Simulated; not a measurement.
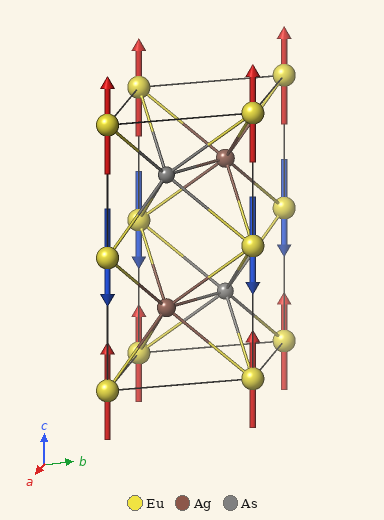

Crystal structure, ball-and-stick style, seen slightly off an axis. Lines trace the edges of the simulation cell. Arrows are the site magnetic moments above 0.25 μB (those induced on non-metal atoms are left out); longer means larger, and red and blue are up and down (without spin-orbit coupling the axis itself is arbitrary).

This is one of several states within 2 meV/atom of each other for EuAgAs. All computed values are from DFT, PAW plane waves, PBE+U. Settings: wavefunction cutoff 420 eV, a 5×5×3 k-point grid, Fermi-Dirac smearing of 0.049 eV, U_eff = 5.52 eV on Eu f, collinear spins.

Q: What do the arrows say about the order?

A: Antiferromagnetic (within this cell). Site moments: 1 Eu +6.9 μB and 1 Eu −6.9 μB. The net spin moment of the whole cell is 0.0 μB.

The geometry is that of a structure as deposited in the Crystallography Open Database, scaled to 102.3 % of the listed volume, without relaxation. A calculation with the program used it as input.

The run behind this (6 atoms in its input) took 1.8 min of wall time on one thread (processor not recorded). The program was a development build.
